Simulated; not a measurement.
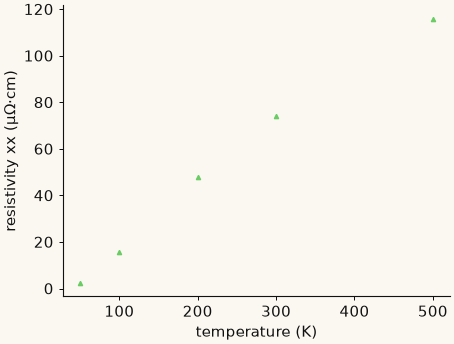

Plotted: resistivity xx against temperature.

Computed with an electronic-structure code: plane-wave density functional theory, PAW datasets, Methfessel-Paxton smearing 0.2 eV: resistivity and Hall coefficient from the Boltzmann equation with scattering by harmonic phonons alone, displaced supercell. Level: PBEsol, no spin polarisation.

For which of these solids was it computed?
A. CuPd, Pm-3m (No. 221), 13.0 Å³/atom
B. Bi, R-3m (No. 166), 34.4 Å³/atom
C. LaP, Fm-3m (No. 225), 26.7 Å³/atom

Answer. C, LaP: resistivity xx from 2 μΩ·cm to 116 μΩ·cm. The others give: Bi, resistivity xx from 1.8 μΩ·cm to 25.1 μΩ·cm; CuPd, resistivity xx from 0.248 μΩ·cm to 6.364 μΩ·cm.

For Bi, limits of the calculation: no spin-orbit coupling, which matters for these elements; not converged in the fine mesh; small supercell, couplings not converged in it.

For CuPd, limits of the calculation: not converged in the fine mesh; small supercell, couplings not converged in it.

For LaP, limits of the calculation: no spin-orbit coupling, which matters for these elements; not converged in the fine mesh; small supercell, couplings not converged in it.

Time and hardware: 3 timed runs behind this (PBEsol phonon) took 13 s to 4.8 min of wall time each, on 8 threads of AMD EPYC 9R45 (Zen 5) or Intel Xeon at 2.5 GHz (Skylake/Cascade Lake). The hosts were shared with other jobs. The program was a development build.
